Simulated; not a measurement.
**Ba8Ti8PO23: one change and its effect**

System: Ba8Ti8PO23 (defect cell, 40 atoms in the cell).
Method of run A: DFT PBE, scalar-relativistic, plane waves, PAW, spin-polarised.

The structure derives from an entry of the Crystallography Open Database. Text and figures count atoms from 1; the logs count them from 0 in places.

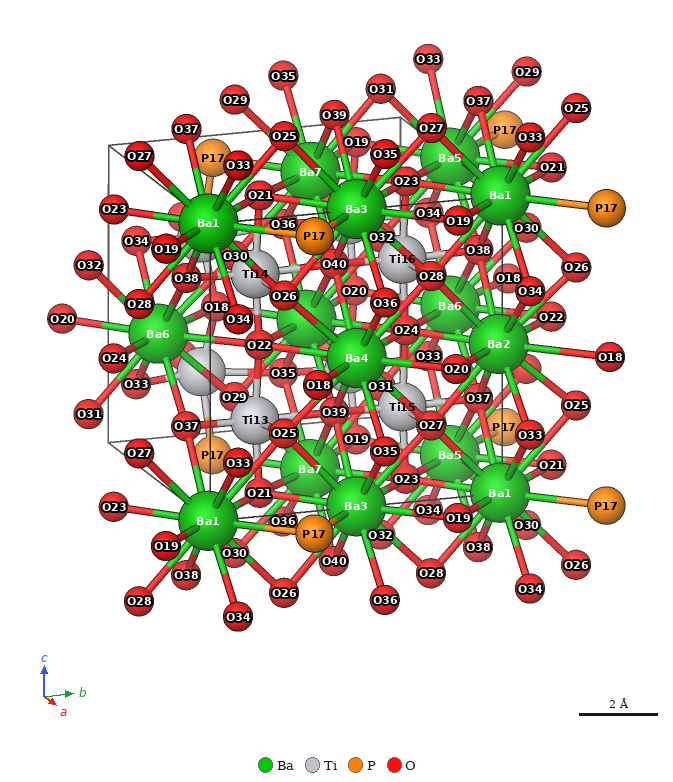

Fig. 1: The structure (ball-and-stick view of the cell of the calculation, seen slightly off an axis; bonded neighbours outside the cell are drawn too; atoms are numbered from 1 in the order of the input). An atom can appear more than once, as a periodic image.

## The input, run A
```yaml
crystal:
  lattice:
    - [5.654733, 3.264762, 4.636787]
    - [-5.654733, 3.264762, 4.636787]
    - [0.0, -6.529523, 4.636787]
  atoms:
    - { symbol: Ba, position: [-0.0076301661, -0.0038723144, -0.0003367073] }
    - { symbol: Ba, position: [-0.0083367072, -0.0090937023, 0.500580109] }
    - { symbol: Ba, position: [-0.0118800416, 0.504607573, -0.0007259129], spin: 0.2 }
    - { symbol: Ba, position: [-0.0054506509, 0.5033317932, 0.4998563906] }
    - { symbol: Ba, position: [0.5094095824, -0.00732481, -0.0006722893], spin: 0.2 }
    - { symbol: Ba, position: [0.502511135, -0.004173513, 0.4996448446] }
    - { symbol: Ba, position: [0.5166958354, 0.5113807576, -0.0006605069], spin: 0.2 }
    - { symbol: Ba, position: [0.5036670745, 0.5027955063, 0.4990978516] }
    - { symbol: Ti, position: [0.2333803768, 0.2365911664, 0.278256427], spin: 0.2 }
    - { symbol: Ti, position: [0.2343995999, 0.2370004101, 0.7273902595], spin: 0.2 }
    - { symbol: Ti, position: [0.2432147697, 0.7398027735, 0.2426742136] }
    - { symbol: Ti, position: [0.2433693799, 0.7396180193, 0.7442943533] }
    - { symbol: Ti, position: [0.7414041698, 0.2430338155, 0.2482325205] }
    - { symbol: Ti, position: [0.7409581918, 0.2434077622, 0.7402541164] }
    - { symbol: Ti, position: [0.7447775138, 0.7463779321, 0.2466685317] }
    - { symbol: Ti, position: [0.744790035, 0.7461807961, 0.7431987673] }
    - { symbol: P, position: [0.2655378364, 0.2644695164, 0.0034157971], spin: 0.3 }
    - { symbol: O, position: [0.2675869568, 0.2753939969, 0.5026467512] }
    - { symbol: O, position: [0.2552455669, 0.7593877369, 0.0065215365] }
    - { symbol: O, position: [0.2538749544, 0.7530205816, 0.5075213441] }
    - { symbol: O, position: [0.7570087091, 0.2536124629, 0.0073767378] }
    - { symbol: O, position: [0.7562487162, 0.2533036618, 0.5053125381] }
    - { symbol: O, position: [0.7551608194, 0.7552759652, 0.0067984081] }
    - { symbol: O, position: [0.7543306597, 0.7544793491, 0.5059773016] }
    - { symbol: O, position: [0.0024392296, 0.2516537576, 0.2718437793], spin: 0.2 }
    - { symbol: O, position: [0.0033650061, 0.2520280257, 0.736078785], spin: 0.2 }
    - { symbol: O, position: [0.0063632158, 0.7543198461, 0.2528143501] }
    - { symbol: O, position: [0.0058651352, 0.7541950525, 0.7551329308] }
    - { symbol: O, position: [0.5151501032, 0.252114176, 0.2660684646], spin: 0.2 }
    - { symbol: O, position: [0.5136587209, 0.2524321001, 0.7406496475] }
    - { symbol: O, position: [0.5083978483, 0.7546468159, 0.253446527] }
    - { symbol: O, position: [0.508665438, 0.7545797234, 0.7540343143] }
    - { symbol: O, position: [0.2522977546, 0.0068279176, 0.2625120704], spin: 0.05 }
    - { symbol: O, position: [0.2529085197, 0.0073335247, 0.7450446238], spin: 0.2 }
    - { symbol: O, position: [0.2527517446, 0.5101121765, 0.2532761261], spin: 0.2 }
    - { symbol: O, position: [0.2533731276, 0.5099246885, 0.7538506117] }
    - { symbol: O, position: [0.7550141282, 0.0029290994, 0.254229325] }
    - { symbol: O, position: [0.7549126974, 0.0032544385, 0.7532873596] }
    - { symbol: O, position: [0.755189831, 0.5096604546, 0.2539862685] }
    - { symbol: O, position: [0.7550495558, 0.5091402919, 0.7529891073] }
magnetization:
  spin_polarized: true
basis:
  ecutwfc: 420
  fft_grid_basis: typed
kpoints:
  mp_grid: { grid: [3, 3, 3] }
hamiltonian:
  xc: pbe
  pseudopotentials: { kind: paw }
scf:
  occupations: { method: gaussian, width: 0.05 }
output:
  forces: true
  stress: false
  eigenvalues: true
  bader: true
  write_density: true
  volumetric_format: npy
  populations: true
```

Launched with:
```bash
dft run input.yaml --threads 4 --pin off --max-ram 10240MiB --backend cpu --events-out ev --progress --plain --runs-dir out
```

Hardware: 4 threads of Intel Xeon @ 2.50GHz (Skylake/Cascade Lake), 32 GiB of memory available, shared host.

## Output, shortened to warnings, some set-up lines, iterations and results (run A)
```
Basis set: ecut = 420 eV, 9993 PW (Γ), exchange–correlation on 108×108×108 points (8 copies of the dense FFT grid, shifted against one another)
Symmetry: 1 space group operations
k-points: 14 of 27 (time reversal used)
Initial density: superposition of atomic densities (chi_scale 0.1, normalization cell, long waves kept (reshape's long-wave potential 0.13 eV rms))
[...]
SCF iter   1: F=—  HF=-81451.101749 eV  |F-HF|=—  |Δ(HF+E_count)|=         —  Δρ=3.06e-2 (↑3.06e-2 ↓2.90e-2)  dr2=2.09e1  dr2_m=1.89e-1  M=0.961 μB ∫|m|=1.095 μB  β_m=0.30  …
SCF iter   2: F=—  HF=-81452.134799 eV  |F-HF|=—  |Δ(HF+E_count)|=    1.03e0  Δρ=1.96e-2 (↑1.96e-2 ↓1.96e-2)  dr2=1.16e1  dr2_m=1.06e-1  M=0.993 μB ∫|m|=1.113 μB  β_m=0.59  …
SCF iter   3: F=—  HF=-81459.045514 eV  |F-HF|=—  |Δ(HF+E_count)|=    6.91e0  Δρ=7.58e-3 (↑6.94e-3 ↓7.58e-3)  dr2=2.36e0  dr2_m=1.18e-2  M=1.000 μB ∫|m|=1.130 μB  β_m=0.75  …
SCF iter   4: F=—  HF=-81459.184764 eV  |F-HF|=—  |Δ(HF+E_count)|=   1.39e-1  Δρ=4.68e-3 (↑4.54e-3 ↓4.68e-3)  dr2=6.05e-1  dr2_m=2.22e-3  M=1.000 μB ∫|m|=1.129 μB  β_m=0.74  …
SCF iter   5: F=—  HF=-81459.151199 eV  |F-HF|=—  |Δ(HF+E_count)|=   3.36e-2  Δρ=3.08e-3 (↑3.08e-3 ↓2.96e-3)  dr2=2.68e-1  dr2_m=7.11e-4  M=1.000 μB ∫|m|=1.129 μB  β_m=0.71  …
[... 10 lines ...]
SCF iter  16: F=—  HF=-81459.173929 eV  |F-HF|=—  |Δ(HF+E_count)|=   2.94e-7  Δρ=5.77e-6 (↑5.40e-6 ↓5.77e-6)  dr2=1.15e-6  dr2_m=5.86e-9  M=1.000 μB ∫|m|=1.120 μB  β_m=0.68  …
SCF iter  17: F=—  HF=-81459.173929 eV  |F-HF|=—  |Δ(HF+E_count)|=   7.68e-8  Δρ=2.56e-6 (↑2.23e-6 ↓2.56e-6)  dr2=3.40e-7  dr2_m=2.33e-9  M=1.000 μB ∫|m|=1.120 μB  β_m=0.75  …
SCF iter  18: F=—  HF=-81459.173929 eV  |F-HF|=—  |Δ(HF+E_count)|=   2.47e-8  Δρ=1.90e-6 (↑1.84e-6 ↓1.90e-6)  dr2=1.51e-7  dr2_m=1.32e-10  M=1.000 μB ∫|m|=1.120 μB  β_m=0.79  …
SCF iter  19: F=-81459.173929 eV  HF=-81459.173929 eV  |F-HF|=4.07e-8  |Δ(HF+E_count)|=   2.16e-8  Δρ=9.20e-7 (↑9.19e-7 ↓9.20e-7)  dr2=4.88e-8  dr2_m=1.79e-11  M=1.000 μB …
SCF 1 converged in 19 iterations: F = -81459.173929 eV  dr2 = 4.88e-8
SCF converged after 19 iterations
Magnetization: 1.0000 μB (160.0000 up, 159.0000 down)
Absolute magnetization: 1.1233 μB (∫|ρ↑−ρ↓|, with the PAW one-centre terms)
Spin contamination: 0.0052 ħ² per cell (⟨S²⟩ above its minimum at these occupations)
Per-site moments (μB) at R_I (Å): [(0.011062115346132374, 1.1184765864626878), (0.0005790610320974695, 1.10830306136401), (0.011121093726390063, 1.1217824063475266), (0.00034533377645740756, 1.1236580022761933), (0.013227629068120311, 1.1274270265085382), (0.0007251758520960336, …
Free energy (F): -81459.173929 eV
Harris-Foulkes:  -81459.173929 eV  (|F-HF|=4.07e-8)
Internal energy: -81459.173851 eV  (E = F + TS)
E sigma→0 (E₀):  -81459.173890 eV
Entropy (-TS):   -0.000078 eV (-0.002 meV/atom)
Fermi energy:    11.947285 eV
--- Per-component energies (eV) ---
  E_band       = -1028.045747
  E_kinetic    = 7694.361898
  E_local      = -16831.850811  (includes V_loc(G=0)·N_el)
  E_nonlocal   = 1624.355683
  E_hartree    = 6643.628027
  E_xc         = -3928.677859
  E_vxc        = -4348.150246  (∫ρ·V_xc dr)
  E_paw        = -54375.408023  (= ΣΔE_a)
  E_vpaw       = -2454.072103  (= ΣTr[D̂ρ^β])
[...]
```

For run B the input was changed thus:
```diff
+total_charge: -1
```

Predict how the results change.

The total energies belong to different systems, so their difference says nothing on which is more stable or more accurate. The gap on the mesh goes from 0.18 to 0.12 eV. The net moment of the cell goes from 1.00 to 0.00 μB. The largest force goes from 0.055 to 1.738 eV/Å. A charged cell is computed with a uniform neutralising background, so its energy and pressure depend on the cell and aren't those of a real crystal. The SCF takes 14 iterations against 19.

## Output, shortened to warnings, some set-up lines, iterations and results (run B)
```
WARN: the starting moments were not kept: the SCF closed with an absolute magnetisation of 3.5e-6 μB, where they sum to 2.35 μB in size (12 sites). That is at most 0.1 of that sum. Measured as dr2_m measures the in/out step, that magnetisation stands 7.0e-13 eV from none, at or under the dr2_threshold of 1.0e-7 eV: it is no larger than a step whose dr2_m would equal this threshold. The system may …
Basis set: ecut = 420 eV, 9993 PW (Γ), exchange–correlation on 108×108×108 points (8 copies of the dense FFT grid, shifted against one another)
Symmetry: 1 space group operations
k-points: 14 of 27 (time reversal used)
Initial density: superposition of atomic densities (chi_scale 0.1, normalization cell, long waves kept (reshape's long-wave potential 0.13 eV rms))
[...]
SCF iter   1: F=—  HF=-81437.832001 eV  |F-HF|=—  |Δ(HF+E_count)|=         —  Δρ=3.32e-2 (↑3.32e-2 ↓2.99e-2)  dr2=2.64e1  dr2_m=2.11e-1  M=0.000 μB ∫|m|=0.245 μB  β_m=0.30  …
SCF iter   2: F=—  HF=-81438.390717 eV  |F-HF|=—  |Δ(HF+E_count)|=   5.59e-1  Δρ=1.92e-2 (↑1.92e-2 ↓1.89e-2)  dr2=1.15e1  dr2_m=1.11e-1  M=0.000 μB ∫|m|=0.179 μB  β_m=0.53  …
SCF iter   3: F=—  HF=-81446.153766 eV  |F-HF|=—  |Δ(HF+E_count)|=    7.76e0  Δρ=6.71e-3 (↑6.09e-3 ↓6.71e-3)  dr2=1.23e0  dr2_m=7.28e-3  M=0.000 μB ∫|m|=0.062 μB  β_m=0.66  …
SCF iter   4: F=—  HF=-81446.899723 eV  |F-HF|=—  |Δ(HF+E_count)|=   7.46e-1  Δρ=3.33e-3 (↑3.33e-3 ↓3.28e-3)  dr2=2.11e-1  dr2_m=7.47e-5  M=-0.000 μB ∫|m|=0.014 μB  β_m=0.70  …
SCF iter   5: F=—  HF=-81446.936037 eV  |F-HF|=—  |Δ(HF+E_count)|=   3.63e-2  Δρ=2.34e-3 (↑2.34e-3 ↓2.32e-3)  dr2=1.26e-1  dr2_m=1.38e-5  M=-0.000 μB ∫|m|=0.006 μB  β_m=0.65  …
[... 5 lines ...]
SCF iter  11: F=—  HF=-81446.942893 eV  |F-HF|=—  |Δ(HF+E_count)|=   4.61e-6  Δρ=1.35e-5 (↑1.35e-5 ↓1.34e-5)  dr2=3.47e-6  dr2_m=1.54e-9  M=-0.000 μB ∫|m|=0.000 μB  β_m=0.69  …
SCF iter  12: F=—  HF=-81446.942896 eV  |F-HF|=—  |Δ(HF+E_count)|=   2.46e-6  Δρ=6.76e-6 (↑6.74e-6 ↓6.76e-6)  dr2=1.07e-6  dr2_m=2.76e-10  M=-0.000 μB ∫|m|=0.000 μB  β_m=0.70 …
SCF iter  13: F=—  HF=-81446.942896 eV  |F-HF|=—  |Δ(HF+E_count)|=   3.34e-7  Δρ=3.78e-6 (↑3.78e-6 ↓3.78e-6)  dr2=3.45e-7  dr2_m=2.24e-11  M=-0.000 μB ∫|m|=0.000 μB  β_m=0.66 …
SCF iter  14: F=-81446.942896 eV  HF=-81446.942896 eV  |F-HF|=6.84e-8  |Δ(HF+E_count)|=   2.06e-8  Δρ=1.92e-6 (↑1.92e-6 ↓1.90e-6)  dr2=9.16e-8  dr2_m=4.19e-12  M=0.000 μB …
SCF 1 converged in 14 iterations: F = -81446.942896 eV  dr2 = 9.16e-8
WARN: the starting moments were not kept: the SCF closed with an absolute magnetisation of 3.5e-6 μB, where they sum to 2.35 μB in size (12 sites). That is at most 0.1 of that sum. Measured as dr2_m measures the in/out step, that magnetisation stands 7.0e-13 eV from none, at or under the …
SCF converged after 14 iterations
Magnetization: 0.0000 μB (160.0000 up, 160.0000 down)
Absolute magnetization: 0.0000 μB (∫|ρ↑−ρ↓|, with the PAW one-centre terms)
Spin contamination: 0.0000 ħ² per cell (⟨S²⟩ above its minimum at these occupations)
[...]
```

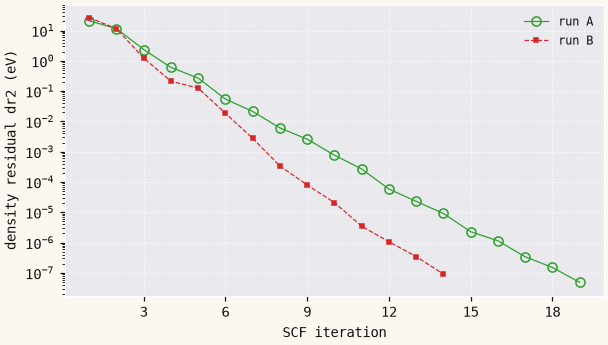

Fig. 2: Convergence of the two runs: density residual dr2 against the SCF iteration. Run A takes 19 iterations in all, and run B takes 14.

## The two runs side by side

```tsv
quantity	run A	run B
outcome	converged	converged
free energy per atom (eV)	−2036.4793	−2036.1736
gap on the mesh (eV)	0.18	0.12
net moment of the cell (μB)	1.00	0.00
absolute moment of the cell (μB)	1.12	0.00
largest force (eV/Å)	0.055	1.738
SCF iterations	19	14
irreducible k-points	14	14
plane waves at Γ	9993	9993
wall time (shared host)	6.1 min	5.5 min
```

For run B: Warnings: starting moments were lost or changed. The cell is charged and computed with a neutralising background, so its energy and pressure depend on the cell and aren't those of a real crystal.
